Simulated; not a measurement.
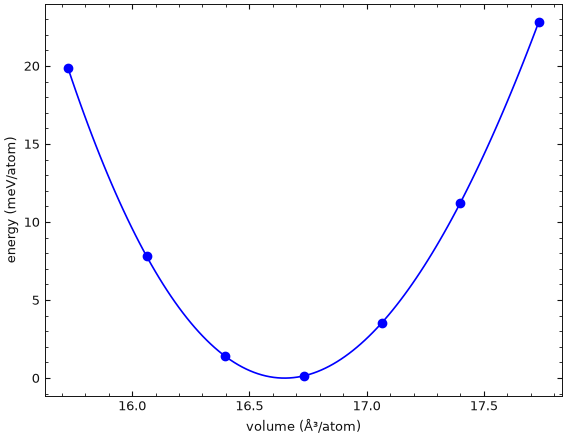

The figure shows the energy against volume.

Computed with an electronic-structure code: all-electron LAPW DFT, no spin polarisation; energies at scaled volumes of the given cell, shape and fractions fixed, counted from the fit's minimum, third-order Birch-Murnaghan fit. Level: PBEsol.

Question: For which of these solids was it computed?
A. Ti, Fm-3m (No. 225)
B. HfN, F-43m (No. 216)
C. SrO, P6_3/mmc (No. 194)
D. MgSe, Fm-3m (No. 225)

Answer: A, Ti: energy from 0.14 meV/atom to 22.82 meV/atom, V0 16.65 Å³/atom, B0 114 GPa. The others give: HfN, energy from 0.34 meV/atom to 61.17 meV/atom, V0 14.41 Å³/atom, B0 201 GPa; MgSe, energy from 0.01 meV/atom to 15.90 meV/atom, V0 20.23 Å³/atom, B0 64.8 GPa; SrO, energy from 0.29 meV/atom to 32.52 meV/atom, V0 16.52 Å³/atom, B0 90.6 GPa.

For SrO, limits of the calculation: the atomic fractions, and in a volume scan the shape, are frozen while scaling, which makes layered, chain and framework solids too stiff.

Timing: 4 timed runs behind this (PBEsol equation of state) took 11 s to 3.1 min of wall time each, on 1 to 2 threads of various AMD EPYC, Arm Neoverse and Intel Xeon processors. The hosts were shared, so the times are rough. The program was a development build.
